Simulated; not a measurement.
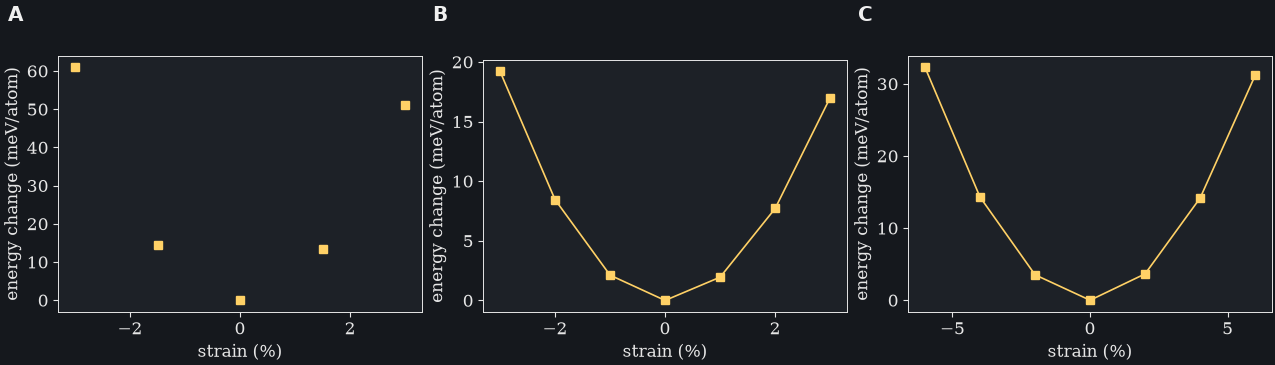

Each panel shows the energy change against strain for one of these solids: Al₃GaN₄, P-43m (No. 215), 10.7 Å³/atom, strain kind isotropic; Ta₂C, P-3m1 (No. 164), 13.8 Å³/atom, strain kind uniaxial c; TiAl₂, Cmmm (No. 65), 15.7 Å³/atom, strain kind uniaxial a.

Computed with an electronic-structure code: energy, stress and cell of a relaxed crystal along a series of strains, atoms and what the cell freedom names relaxed within the symmetry; stress is positive in compression; plane waves with PAW datasets, Γ-centred k mesh; energies extrapolated to zero smearing. Level: r2SCAN, no spin polarisation.

Question: Match the panels to the solids.

Answer: A is Al₃GaN₄ (energy change from 0.00 meV/atom to 60.98 meV/atom); B is Ta₂C (energy change from 0.00 meV/atom to 19.22 meV/atom); C is TiAl₂ (energy change from 0.00 meV/atom to 32.30 meV/atom).

Time and hardware: 19 timed runs behind this (inputs of 3 to 12 atoms) took 9.6 s to 4.2 min of wall time each (median 2.7 min), on 1 to 2 threads of various AMD EPYC and Intel Xeon processors. The hosts were shared with other jobs. The program was a development build.
